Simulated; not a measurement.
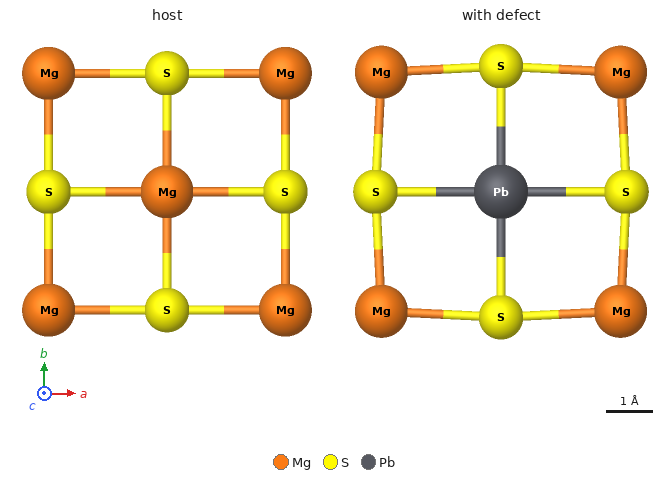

Left: perfect MgS. Right: the same region with one point defect, after relaxing the atoms in a supercell of 32 sites. The picture is a ball-and-stick view of the atoms within 4.6 Å of one point, in a slice 3.4 Å thick across the line of sight, seen along the c axis.

Level of theory: DFT PBE, scalar-relativistic, plane waves, PAW. Set-up: plane-wave cutoff 420 eV; k-point mesh 2 × 2 × 2; occupations gaussian; smearing width 0.01 eV; mesh shifted by (0.5, 0.5, 0.5); no spin polarisation. The cell is small and the k-mesh coarse, so the numbers are rough. The axes drawn are those of the host's conventional cell.

> Which defect is it?

A magnesium atom is replaced by lead.

The charge state of the cell is 0.

> How does the lattice respond?

In the host the Mg atom has 6 S at 2.61 Å; the Pb atom ends with 6 S at 2.77 Å. Of the host's atoms, a sulfur atom moves furthest from its site, by 0.16 Å. Relaxing the atoms from the host's sites lowers the energy by 0.92 eV. At a tolerance of 0.02 Å the relaxed supercell has space group Im-3m.

Wall-clock times with 32 atoms in the input, where recorded: PBE single point, 6.3 s on 4 threads of Arm Neoverse V1; PBE relaxation, 8 s on 4 threads (processor not recorded). Each time covers all that its run computed. Some machines were shared, and the program was a development build.
